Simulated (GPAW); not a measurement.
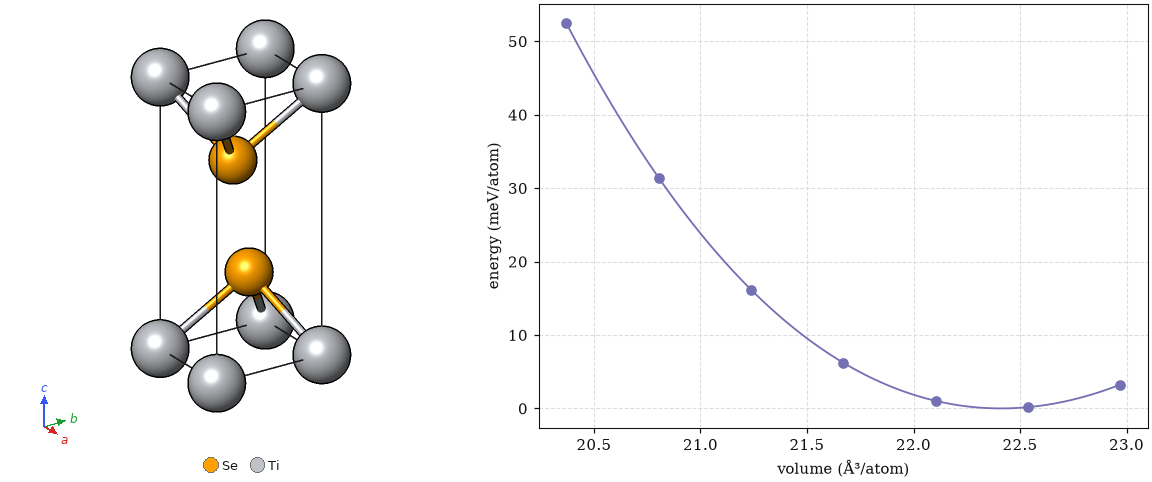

Plotted: energy against volume for TiSe₂, space group P-3m1 (No. 164). The conventional cell is drawn beside the plot.

Structure:
```
CELL_PARAMETERS angstrom
3.53600 0.00000 0.00000
-1.76800 3.06227 0.00000
0.00000 0.00000 6.00400
ATOMIC_POSITIONS crystal
Se 0.66667 0.33333 0.74480
Se 0.33333 0.66667 0.25520
Ti 0.00000 0.00000 0.00000
```

Computed with GPAW 26.7.0: PAW DFT in plane waves, on a grid or in atomic orbitals, no spin polarisation; energies at scaled volumes of the given cell, shape and fractions fixed, counted from the fit's minimum, third-order Birch-Murnaghan fit. Level: BEEF-vdW.

```
         setting                                 value
          k mesh                                 6×6×3
     occupations                           Fermi–Dirac
  smearing width                               0.05 eV
      potentials  GPAW PAW data sets (gpaw data 1.2.1)
     wave cutoff                                600 eV
program settings                              basis pw
```

Question: What equilibrium volume and bulk modulus follow from the curve?

Answer: A third-order Birch–Murnaghan fit gives V0 = 22.41 Å³/atom, B0 = 77.2 GPa and B′ = 4.0.

Note: shape and atomic fractions are frozen while scaling, which makes layered, chain and framework solids too stiff.

The BEEF-vdW equation of state behind this (3 atoms in its input) took 1.9 min of wall time on one thread of Arm Neoverse V2. The host was shared with other jobs.
